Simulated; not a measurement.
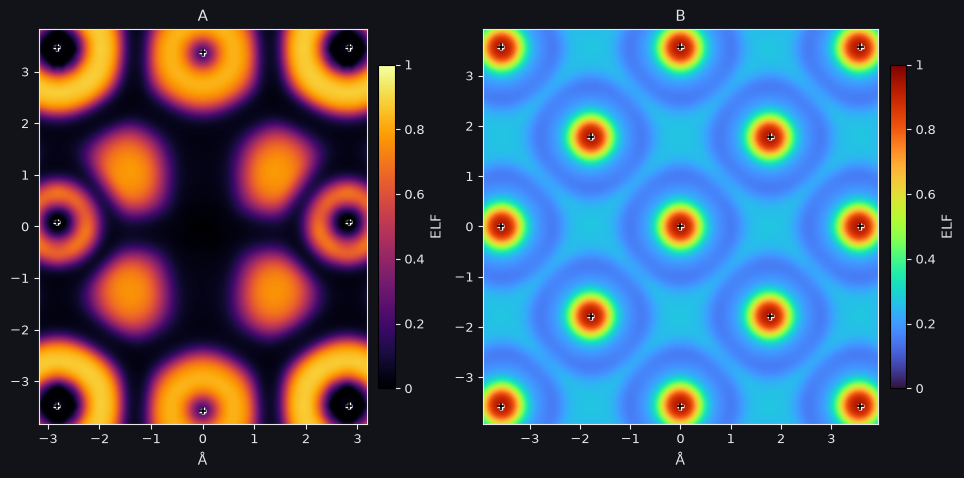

The ELF of 2 systems, each on a plane through atoms (crosses mark nuclei in the plane).

Level of theory: DFT r2SCAN, scalar-relativistic, plane waves, PAW.

System 1: BaTiO₃, the (100) plane of the conventional cell. Space group R3m; computed without spin polarisation.

System 2: Cu, the (010) plane of the conventional cell. Space group Fm-3m; a structure from a database of computed crystals, not necessarily the ambient phase; computed without spin polarisation.

```
CELL_PARAMETERS angstrom
3.57666 0.00000 0.00000
0.00000 3.57666 0.00000
0.00000 0.00000 3.57666
ATOMIC_POSITIONS crystal
Cu 0.00000 0.00000 0.00000
Cu 0.50000 0.50000 0.00000
Cu 0.50000 0.00000 0.50000
Cu 0.00000 0.50000 0.50000
```

Match each panel to its system.

Answer. Panel A is system 1, BaTiO₃: the plane holds Ba, Ti and O. Panel B is system 2, Cu: the plane holds Cu. Cu–Cu (2.53 Å): the ELF is about 0.20 at the midpoint (no shared electron pair shows on this line).

Wall-clock times: r2SCAN cell relaxation, 23 s on one thread of Arm Neoverse V1; r2SCAN relaxation (5 atoms), 73 s on one thread of AMD EPYC 7R43 (Zen 3). Each time covers all that its run computed. The hosts were shared, so the times are rough. The program was a development build.
